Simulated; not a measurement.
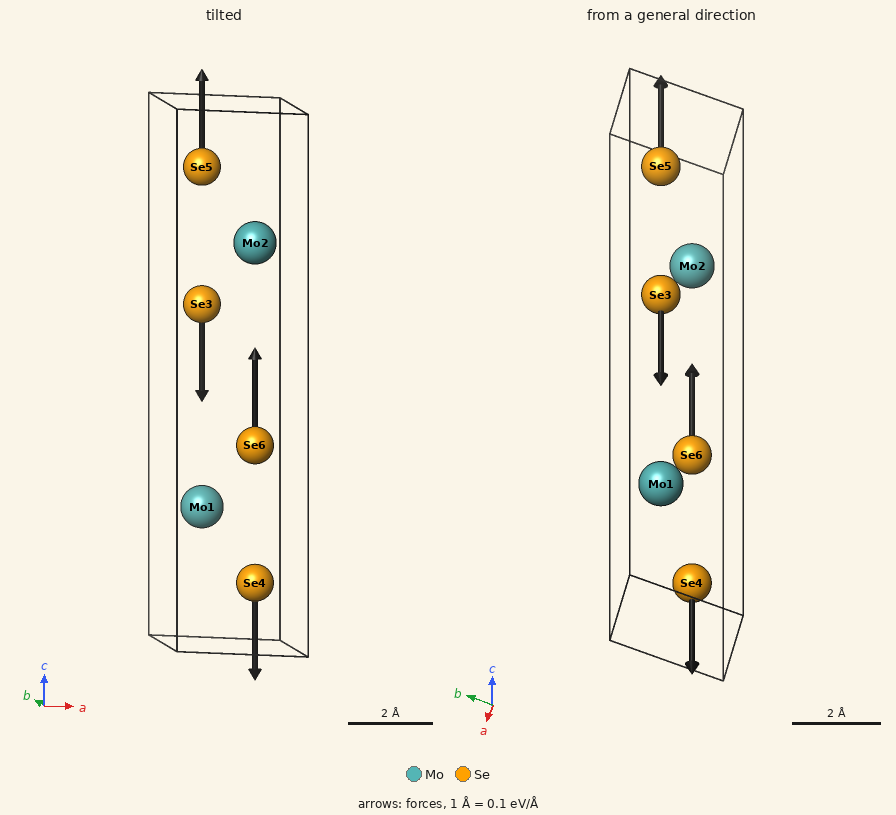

Spheres-only drawing of the structure, looking slightly off an axis and from a general direction. The wireframe shows the simulation cell. The arrows are the computed forces on the atoms.

System: MoSe₂. Run with an electronic-structure code, DFT, PBE, plane waves, PAW and these settings: a kinetic-energy cutoff of 420 eV, 12×12×2 k-mesh, Fermi-Dirac smearing of 0.02 eV, no spin polarisation.

### Could this be the end point of a relaxation?

No. The atoms still feel forces of up to about 0.19 eV/Å, above a usual threshold of 0.01 to 0.03 eV/Å.

### Which atom has the biggest force on it?

All Se atoms, about 0.19 eV/Å.

The initial geometry was a structure as deposited in the Crystallography Open Database. Earlier steps of the study may have refined or changed the cell and positions. The program was used for an electronic-structure calculation on it.

The PBE single point behind this (6 atoms in its input) took 4 s on 4 threads of Arm Neoverse V1, with a peak memory of 0.56 GiB. The host was shared with other jobs. The program was a development build.
